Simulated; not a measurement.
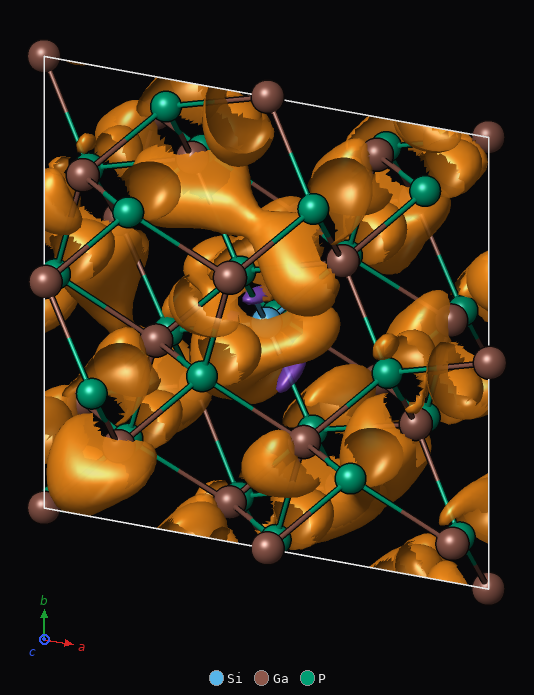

*Si on a gallium site in GaP (48-site supercell, charge +1 at the neutral defect's positions). Change of density from the neutral defect, for each electron removed, positive where density is lost: orange surfaces at +0.002 and purple ones at −0.002 1/Å³, in the supercell (defect at the centre) seen along the c axis (the regions close to the nuclei are left out). Cores are masked to 0.8 Å (Si), 0.8 Å (Ga) and 0.8 Å (P).*

Host space group P6_3mc; k mesh 2×2×2, Gaussian smearing of 0.05 eV; spin-polarised; the charge is compensated by a uniform background, with no correction for the cell's size. The host cell comes from a database of computed structures, not from a measurement. Periodic copies of the defect are only 9.2 Å apart, so its states may overlap. The defect started at one place with small seeded moments; other sites and spin states weren't tried.

Level of theory: DFT PBE, scalar-relativistic, plane waves, PAW.

In a PAW calculation such maps are meaningful between the atoms, not at the nuclei.

Question: Does the defect hold the charge?

Answer: The map is the change of the whole density, so it holds the host's screening as well as the carrier: under 10 % of it stands above the even share that like atoms far from the site hold, and about 15 % lies on the five atoms within 2.3 Å of the site, out of 48. Shares are sums over atomic cells sized by the Bader volumes. Neither charge state keeps a moment in this calculation; in the one with an odd electron count both spins share partly filled bands, which isn't shown to be the ground state. The neutral cell has no gap at its Fermi level: its highest electrons sit in a partly filled band, so moments needn't be whole; PBE's narrow gaps, its spreading of carriers and the small cell can add to this.

Time and hardware: 4 timed runs behind this (inputs of 48 atoms) took 12 s to 3.5 min of wall time each, on 8 threads of Arm Neoverse V2. Launch command: `dft run input.yaml --threads 8 --pin off --max-ram 16384MiB --backend cpu --events-out ev --progress --plain --runs-dir out`. The machines were shared, and the program was a development build.
